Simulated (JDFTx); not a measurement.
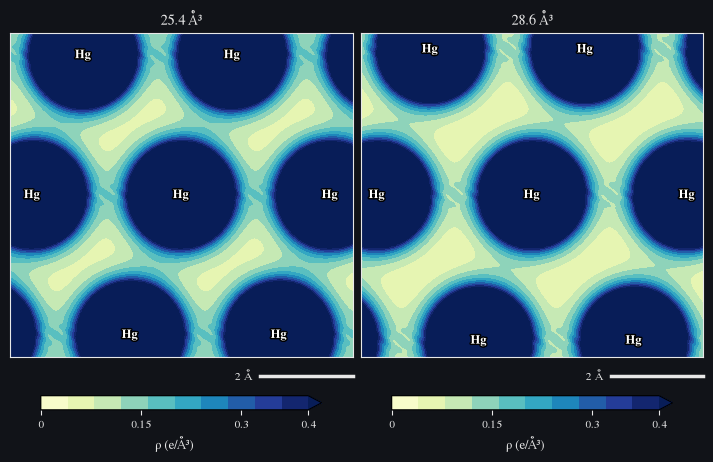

Hg. The valence charge density (pseudo) of cells scaled evenly to different volumes (given per atom above each panel), on the (011̄) plane of each (indices in the axes of the cell below), at one length scale and on one colour scale.

A structure from a database of computed crystals, not necessarily the ambient phase.

The calculation used JDFTx, Kohn-Sham DFT of a periodic cell, PBE, PseudoDojo-SR-PBE-0.5-standard.

In a pseudopotential calculation such maps are meaningful between the atoms, not at the nuclei.

The largest cell:

```cif
data_structure
_symmetry_space_group_name_H-M 'P 1'
_symmetry_Int_Tables_number 1
_cell_length_a 3.3381
_cell_length_b 3.3381
_cell_length_c 3.3381
_cell_angle_alpha 110.047
_cell_angle_beta 110.047
_cell_angle_gamma 108.325
_cell_volume 28.63
loop_
_atom_site_label
_atom_site_type_symbol
_atom_site_fract_x
_atom_site_fract_y
_atom_site_fract_z
_atom_site_occupancy
Hg1 Hg 0.50000 0.50000 0.00000 1
```

| volume (Å³/atom) | Hg–Hg contact in the plane (Å) | ρ at its midpoint (e/Å³) | pressure (GPa) | 
| --- | --- | --- | --- |
| 25.39 | 3.207 | 0.181 | 2.7 | 
| 25.93 | 3.230 | ? | ? | 
| 28.63 | 3.338 | 0.152 | 0.3 | 

Question: What values belong in the row with question marks?

Answer: Over the known rows ln ρ falls by 1.33 per Å of Hg–Hg distance (the line through the two), which gives 0.176 e/Å³ at 3.230 Å; the calculation gives 0.176 e/Å³. For the pressure, a straight line in volume between the neighbouring rows gives 2.3 GPa; the calculation gives 2.1.

Timing: 3 timed runs behind this (PBE equation of state) took 46 to 98 s of wall time each, on one thread of Arm Neoverse V1. Launch command: `jdftx -c 1 -i Hg.in -o Hg.out`. The hosts were shared with other jobs, which can slow a run.
